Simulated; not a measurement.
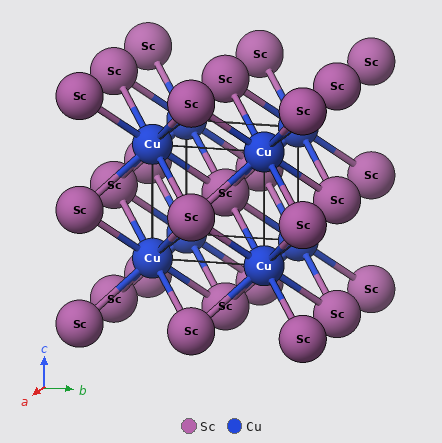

An orthographic ball-and-stick view of the structure, slightly off an axis. The conventional unit cell is outlined; an atom on or near a face, edge or corner is repeated at each equivalent position. The bonded neighbours beyond the faces are included.

The box has a = 3.21 Å, b = 3.21 Å, c = 3.21 Å, α = 90.00°, β = 90.00°, γ = 90.00°.

The composition is ScCu.

Give the space group.

Pm-3m (No. 221), with Sc on 1b and Cu on 1a.

To which structure type does it belong?

Caesium chloride (CsCl, B2) type.

What is the coordination of Cu?

Eight Sc in a cubic arrangement at about 2.8 Å.

How is Sc coordinated?

Each Sc has eight Cu in a cubic arrangement at about 2.8 Å.

Is the bonded network molecular, chain-like, layered or three-dimensional?

The bonds build a three-dimensional framework.

Origin of the cell: a structure as deposited in the Crystallography Open Database. Earlier steps of the study may have refined or changed the cell and positions. The program was used for an electronic-structure calculation on it.

Time and hardware: the PBEsol phonon run behind this took 20 min of wall time on 2 threads of Intel Xeon Platinum 8259CL (Skylake/Cascade Lake), with a peak memory of 3.7 GiB. The host was shared, and the program was a development build.
